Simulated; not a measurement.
**CsGeBr3: 5 runs along one coordinate**

System: CsGeBr3 (Pm-3m, 5 atoms in the cell).
Method: DFT PBE, scalar-relativistic, plane waves, PAW, no spin polarisation.

The 5 runs differ only in the geometry, by an even scaling of the cell at fixed fractional positions. The structure derives from a Materials Project entry.

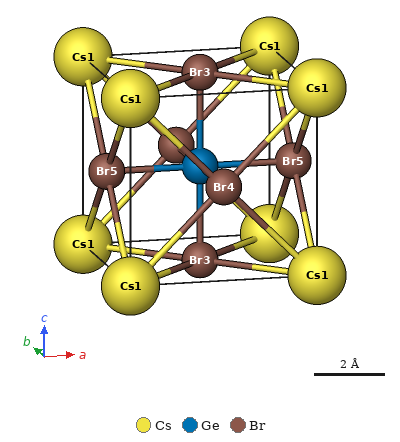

Figure 1. The structure of run 3 (ball-and-stick view of the cell of the calculation, seen slightly off an axis; atoms are numbered from 1 in the order of the input).

## Input of run 3
```yaml
crystal:
  lattice:
    - [5.5509413418, 0.0, 0.0]
    - [0.0, 5.5509413418, 0.0]
    - [0.0, 0.0, 5.5509413418]
  atoms:
    - { symbol: Cs, position: [0.0, 0.0, 0.0] }
    - { symbol: Ge, position: [0.5, 0.5, 0.5] }
    - { symbol: Br, position: [0.5, 0.5, 0.0] }
    - { symbol: Br, position: [0.5, 0.0, 0.5] }
    - { symbol: Br, position: [0.0, 0.5, 0.5] }
basis:
  ecutwfc: 420
kpoints:
  mp_grid: { grid: [6, 6, 6] }
hamiltonian:
  xc: pbe
scf:
  occupations: { method: gaussian, width: 0.02 }
output:
  forces: true
  stress: true
  eigenvalues: true
```

Command:
```bash
dft run input.yaml --threads 1 --pin off --max-ram 2560MiB --backend cpu --events-out ev --progress --plain --runs-dir out
```

Lattice vectors (Å) and fractional positions of run 3:
```
   5.550941    0.000000    0.000000
   0.000000    5.550941    0.000000
   0.000000    0.000000    5.550941
Cs  0.000000  0.000000  0.000000
Ge  0.500000  0.500000  0.500000
Br  0.500000  0.500000  0.000000
Br  0.500000  0.000000  0.500000
Br  0.000000  0.500000  0.500000
```

Run 2 differs from it as follows:
```diff
-    - [5.5509413418, 0.0, 0.0]
-    - [0.0, 5.5509413418, 0.0]
-    - [0.0, 0.0, 5.5509413418]
+    - [5.493114831, 0.0, 0.0]
+    - [0.0, 5.493114831, 0.0]
+    - [0.0, 0.0, 5.493114831]
```

## Results, with one run withheld

| run | volume per atom (Å³) | free energy per atom, from the lowest run given (meV) | pressure (GPa) | gap on the mesh (eV) |
| --- | --- | --- | --- | --- |
| 1 | 32.092 | 22.62 | 2.68 | 0.30 |
| 2 | 33.150 | ? | ? | ? |
| 3 | 34.208 | 0.56 | 0.77 | 0.62 |
| 4 | 36.324 | 0.00 | −0.61 | 0.88 |
| 5 | 37.382 | 5.81 | −1.14 | 0.99 |

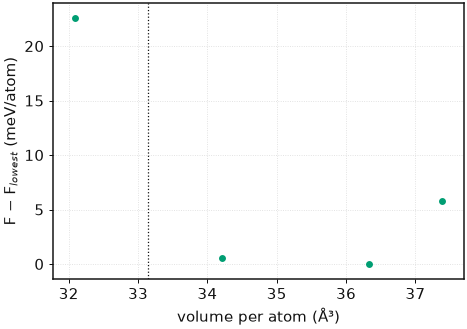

Figure 2. Free energy per atom of the runs given; the dotted line marks run 2.

Fit the runs given and predict run 2.

A quadratic polynomial in V^(−2/3) (the Birch–Murnaghan form), fitted to the 4 runs given, misses them by at most 0.05 meV per atom. With x = V^(−2/3) − 0.09363 Å⁻², it reads F = −1.6722 + 956.46 x + 6.5761e+05 x² (meV per atom). At run 2 it gives 8.51 meV per atom, and the run itself gives 8.44. The slope of the fit gives a pressure −dF/dV of 1.64 GPa there, and the run prints 1.64 GPa. The fit has its minimum at 35.315 Å³ per atom, where V d²F/dV² gives 22.9 GPa: the bulk modulus at this level, since symmetry fixes the shape and the positions. The gap on the mesh goes, without turning, from 0.30 eV in run 1 to 0.99 eV in run 5; run 2 has 0.46 eV. These are gaps of this functional on this mesh, which can miss the band edges; they aren't the measured gap.

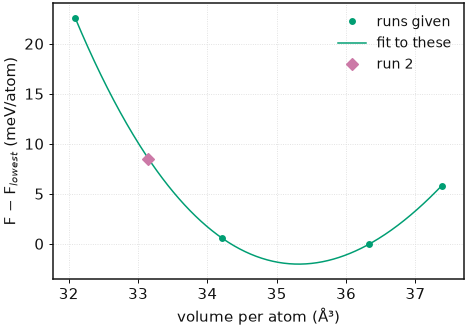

Figure 3. The fit and the withheld run.

## Output, shortened to warnings, some set-up lines, iterations and results (run 2)
```
Basis set: ecut = 420 eV, 3239 PW (Γ), exchange–correlation on 80×80×80 points (8 copies of the dense FFT grid, shifted against one another)
Symmetry: 48 space group operations
k-points: 20 of 216
Initial density: superposition of atomic densities (neutral atoms: chi_scale 0, normalization atom), corrected by the library's trained network
[...]
SCF iter   1: F=—  HF=-18320.851095 eV  |F-HF|=—  |Δ(HF+E_count)|=         —  Δρ=1.74e-3  dr2=1.15e-2  ethr=1.77e-3  ⟨swp⟩=8.0  Hψ=2618  notcnv=0
SCF iter   2: F=—  HF=-18320.847055 eV  |F-HF|=—  |Δ(HF+E_count)|=   4.04e-3  Δρ=7.48e-4  dr2=1.84e-3  ethr=2.61e-5  ⟨swp⟩=2.8  Hψ=1116  notcnv=0  defer=18
SCF iter   3: F=—  HF=-18320.846588 eV  |F-HF|=—  |Δ(HF+E_count)|=   4.67e-4  Δρ=1.97e-4  dr2=1.78e-4  ethr=4.19e-6  ⟨swp⟩=2.1  Hψ=822  notcnv=0  defer=18
SCF iter   4: F=—  HF=-18320.846550 eV  |F-HF|=—  |Δ(HF+E_count)|=   3.74e-5  Δρ=7.72e-5  dr2=1.20e-5  ethr=4.05e-7  ⟨swp⟩=2.0  Hψ=962  notcnv=0  defer=18
SCF iter   5: F=—  HF=-18320.846496 eV  |F-HF|=—  |Δ(HF+E_count)|=   5.43e-5  Δρ=3.55e-5  dr2=3.20e-6  ethr=2.72e-8  ⟨swp⟩=2.0  Hψ=950  notcnv=0  defer=18
SCF iter   6: F=—  HF=-18320.846496 eV  |F-HF|=—  |Δ(HF+E_count)|=   3.12e-7  Δρ=1.40e-5  dr2=4.96e-7  ethr=7.28e-9  ⟨swp⟩=2.1  Hψ=812  notcnv=0  defer=18
SCF iter   7: F=-18320.846496 eV  HF=-18320.846496 eV  |F-HF|=5.40e-9  |Δ(HF+E_count)|=   3.86e-8  Δρ=2.65e-6  dr2=1.26e-8  ethr=2.27e-10  ⟨swp⟩=10.3  Hψ=2751  notcnv=0
SCF 1 converged in 7 iterations: F = -18320.846496 eV  dr2 = 1.26e-8
SCF converged after 7 iterations
Free energy (F): -18320.846496 eV
Harris-Foulkes:  -18320.846496 eV  (|F-HF|=5.40e-9)
Internal energy: -18320.846496 eV  (E = F + TS)
E sigma→0 (E₀):  -18320.846496 eV
Fermi energy:    5.369016 eV
--- Per-component energies (eV) ---
  E_band       = -288.821265
  E_kinetic    = 651.965159
  E_local      = -3931.977626  (includes V_loc(G=0)·N_el)
  E_nonlocal   = 653.683559
  E_hartree    = 1597.548009
  E_xc         = -1043.597885
  E_vxc        = -501.743218  (∫ρ·V_xc dr)
  E_paw        = -13819.788161  (= ΣΔE_a)
  E_vpaw       = -355.841733  (= ΣTr[D̂ρ^β])
  E_aug_tail   = 0.000262  (compensation charges beyond the density's cutoff)
  E_ewald      = -2428.679812
  E_smearing   = -0.000000  (= −TS)
  E_closure    = 0.000000  (closes the sum)
  Σ components = -18320.846496   (vs F -18320.846496, Δ=0.00e0)
--- Forces (eV/Å), atoms counted from 1 ---
  atom   1  Cs    -0.00000000    -0.00000000     0.00000000
  atom   2  Ge     0.00000000    -0.00000000     0.00000000
  atom   3  Br     0.00000000     0.00000000     0.00000000
  atom   4  Br     0.00000000    -0.00000000    -0.00000000
  atom   5  Br     0.00000000    -0.00000000     0.00000000
  max |Σ_I F_I| component: 1.32e-28 eV/Å
--- Stress (GPa, compression-positive) ---
        1.643628       0.000000       0.000000
       -0.000000       1.643628       0.000000
        0.000000       0.000000       1.643628
  P = ⅓ Tr σ = 1.6436 GPa (16.436 kbar)
```

Time and hardware: 5 timed runs behind this (PBE single point; inputs of 5 atoms) took 3.8 to 3.9 s of wall time each (median 3.9 s), on one thread of Intel Xeon Platinum 8488C (Sapphire Rapids). The hosts were shared, so the times are rough. The program was a development build.
